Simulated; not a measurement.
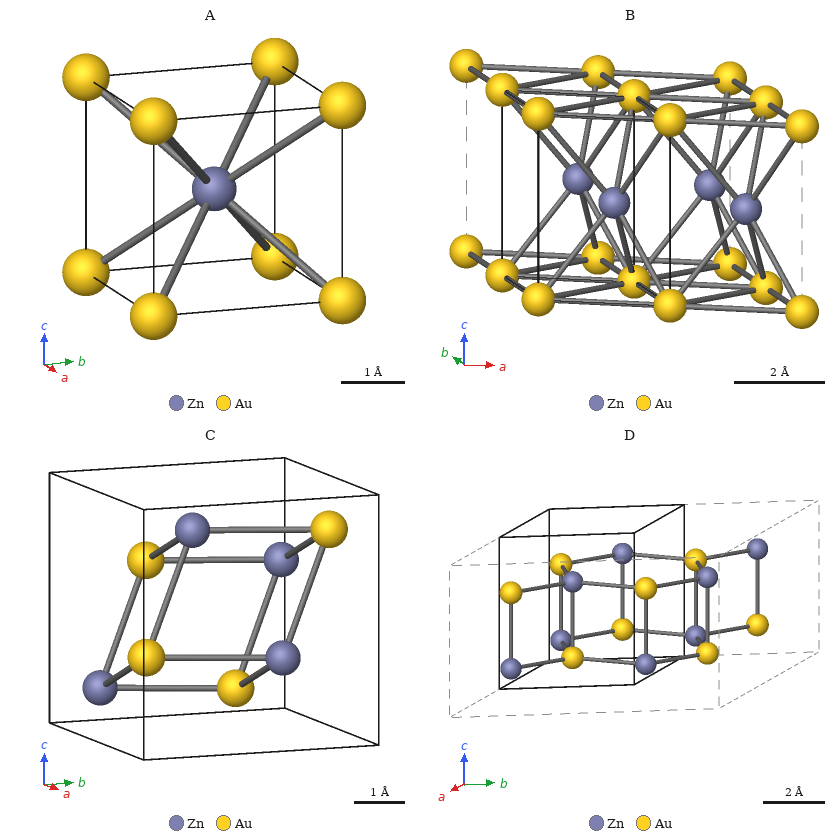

Four structures of ZnAu, each relaxed to rest (conventional cells in solid outline, small ones repeated, each panel with its own scale). Method: DFT PBE, scalar-relativistic, plane waves, PAW, without spin polarisation.

What are the structures shown?

Answer. A: caesium chloride (CsCl, B2) type, Pm-3m; B: 2 atoms a cell on a primitive hexagonal lattice, P-6m2; C: 8 atoms a cell on a primitive cubic lattice, P2_13; D: 4 atoms a cell on a primitive hexagonal lattice, P6_3/mmc.

Rank them by energy, lowest first.

Answer. C, then A (+10 meV/atom), B (+65 meV/atom) and D (+248 meV/atom), energies at zero smearing.

Collect the results in a table.

Answer.
| panel | structure | E − E(lowest) (meV/atom) | volume (Å³/atom) | gap (eV) |
| --- | --- | --- | --- | --- |
| C | P2_13 | 0 | 16.5 | metal |
| A | Pm-3m | 10 | 16.2 | metal |
| B | P-6m2 | 65 | 16.7 | metal |
| D | P6_3/mmc | 248 | 22.6 | metal |

Some of these may be structure types tried for this composition rather than known phases, and the most stable form need not be among them. Gaps are taken on the k-mesh, the band path or extra points of each run.

Cost: 4 timed runs behind this (PBE cell relaxation; inputs of 2 to 8 atoms) took 33 s to 2.7 min of wall time each, on one thread of various Arm Neoverse and Intel Xeon processors. The hosts were shared, so the times are rough. The program was a development build.
